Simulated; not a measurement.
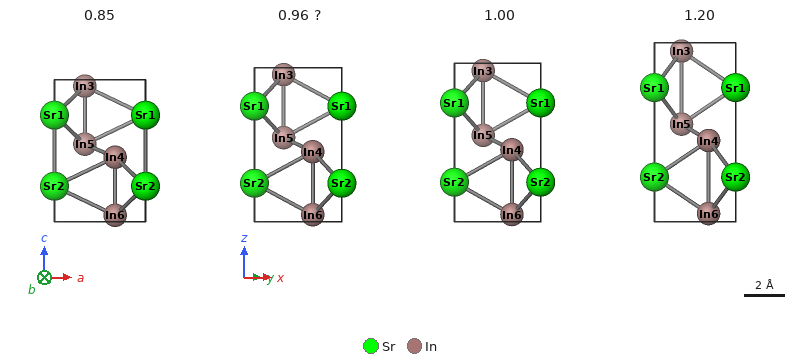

A scan of solid SrIn$_{2}$ (P6_3/mmc): the ratio of the cell's length along z to its lengths across, counted as 1 for the reference, is changed at fixed volume (a c/a path), with the atoms kept at their fractional coordinates. x, y and z are the Cartesian axes of the input. A ball-and-stick model of the cell of the calculation, seen along the b axis.

These are results of DFT PBEsol, scalar-relativistic, plane waves, PAW, not measurements. Settings: plane-wave cutoff 420 eV; k-point mesh 12 × 12 × 8; occupations gaussian; smearing width 0.15 eV; no spin polarisation. Energies (free energies at the smearing named) are counted from the relaxed crystal.

| axial ratio over its reference value | ΔE (meV/atom) |
| --- | --- |
| 0.85 | 94.0 |
| 0.92 | 24.3 |
| 0.96 | ? |
| 1.00 | 0.0 |
| 1.10 | 27.7 |
| 1.20 | 89.5 |

One row is withheld. What is its energy?

A straight line between the two neighbours gives 12.2 meV/atom. A cubic through the four nearest rows (0.85, 0.92, 1.00, 1.10) gives, with Lagrange weights, (−0.0853)(94.0) + (0.6111)(24.3) + (0.5133)(0.0) + (−0.0391)(27.7) = 5.7 meV/atom. The calculation gives 5.9 meV/atom, so the cubic is 0.2 meV/atom too low and the straight line 6.3 meV/atom too high, as the curve bends upwards here.

The whole profile:

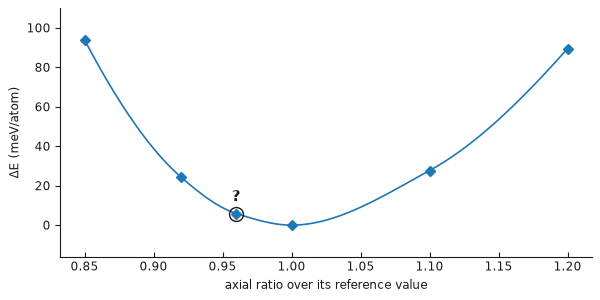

Cost: 6 of the runs behind this (PBEsol single point; inputs of 6 atoms) took 30 to 44 s of wall time each (median 35 s), on one thread of Arm Neoverse V2. Launch command: `dft run input.yaml --threads 1 --pin off --max-ram 2560MiB --backend cpu --events-out ev --progress --plain --runs-dir out`. The hosts were shared, so the times are rough. The program was a development build.
